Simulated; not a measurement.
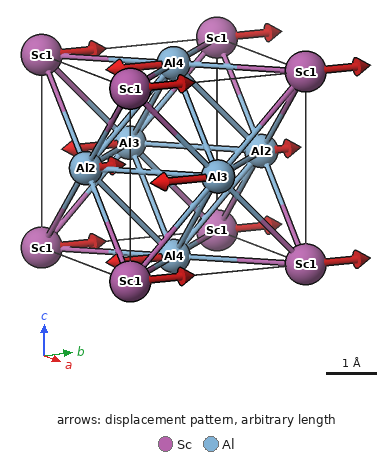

Phonons of solid ScAl3 relaxed at 5 GPa, at the zone centre. The optical levels lie at 262 (×3), 279 (×3), 364 (×3) cm⁻¹. One mode is drawn. The red arrows are the displacements of the atoms (eigenvector over the root of the mass), of arbitrary overall length and sign. The picture is a ball-and-stick view of the cell of the calculation, seen from a free direction.

Method: DFT PBEsol, scalar-relativistic, plane waves, PAW. Set-up: plane-wave cutoff 420 eV; k-point mesh 10 × 10 × 10; occupations fermi dirac; smearing width 0.15 eV; target pressure 5 GPa; no spin polarisation.

The frequencies depend somewhat on the k-mesh and the smearing.

Q: To which level does it belong?

A: The level at 364 cm⁻¹. This is the T₁u mode (triply degenerate; one member of the set is drawn), the highest optical level, infrared-active by symmetry. All motion is along b; the kinetic energy is shared as Al 63 %, Sc 37 %. In this calculation the crystal has no gap, so free carriers would screen its infrared response.

Timing: the PBEsol phonon run behind this needed 71 s of wall time on one thread of Intel Xeon Platinum 8259CL (Skylake/Cascade Lake), with a peak memory of 1 GiB. Launch command: `dft run input.yaml --threads 1 --pin off --max-ram 3072MiB --backend cpu --events-out ev --progress --plain --runs-dir out`. The host was shared, and the program was a development build.
